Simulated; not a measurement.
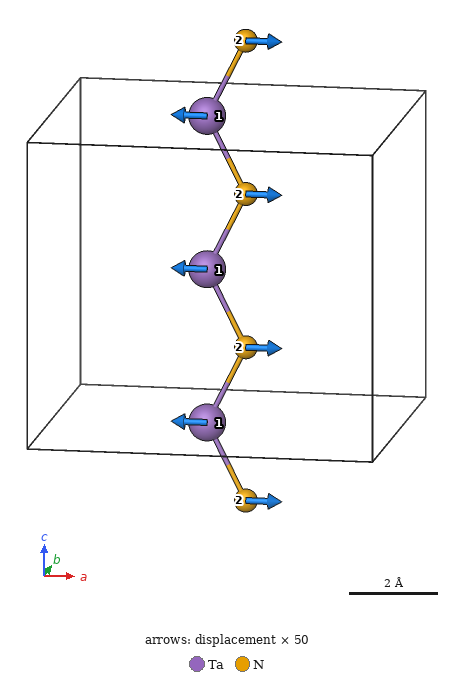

This is a relaxation of a wire of composition TaN. The starting structure is drawn; blue arrows show the displacements (the part carried along by the change of the cell is left out), magnified 50 times.

The picture is a ball-and-stick view of the 2 repeat of the cell, with the vacuum cut short, seen slightly off an axis.

Case: zigzag chain of atoms.

All numbers below come from DFT PBE, scalar-relativistic, plane waves, PAW.

Input
```yaml
crystal:
  lattice:
    - [9.9, 0.0, 0.0]
    - [0.0, 9.3, 0.0]
    - [0.0, 0.0, 3.5779883344]
  atoms:
    - { symbol: Ta, position: [0.4548233796, 0.5, 0.0], spin: 1.5 }
    - { symbol: "N", position: [0.5451766204, 0.5, 0.5], spin: 0.5 }
basis:
  ecutwfc: 420
kpoints:
  mp_grid: { grid: [1, 1, 18] }
hamiltonian:
  xc: pbe
scf:
  occupations: { method: gaussian, width: 0.05 }
output:
  forces: true
  stress: true
  eigenvalues: true
  populations: true
  write_density: true
  write_potential: true
  elf: true
  volumetric_format: npy
magnetization:
  spin_polarized: true
relax:
  adjacent_minimum: "off"
  f_tol: 0.01
  max_steps: 45
  cell: { fix: [a, b, alpha, beta, gamma], stress_tol: 0.03 }
```

Command:
```bash
dft run input.yaml --threads 2 --pin off --max-ram 5120MiB --backend cpu --events-out ev --progress --plain --runs-dir out
```

Question: What happened in the run?

Answer: Over 8 accepted moves (10 points after the start) the energy falls by 0.449 eV per cell of the calculation. The largest force component goes from 2.6 to under 0.0001 eV/Å. The SCF was repeated twice at an unchanged geometry on a basis and grid sized afresh for the cell, which shifted the energy by 2.7 meV per cell of the calculation at most. The largest moves relative to the structure's centre, 0.017 Å, are those of Ta1 and N2. By element the largest moves are Ta 0.017 Å, N 0.017 Å. Along the periodic axis the drawn cell goes c 7.156 → 6.512 Å (−9.0 %). Among the contacts that change: Ta1–Ta1 3.578 → 3.256 Å, Ta1–N2 2.000 → 1.874 Å. Among the angles between lasting bonds that change: N2–Ta1–N2 126.9° → 120.6°, Ta1–N2–Ta1 126.9° → 120.6°. The program noted that the starting moments weren't kept.

Limits of the set-up: the k-point mesh may be coarse for a cell with partly filled bands.

Cost: a run of the PBE cell relaxation behind this (2 atoms in its input) took 72 s of wall time on 2 threads of Arm Neoverse V2. The host was shared, and the program was a development build.
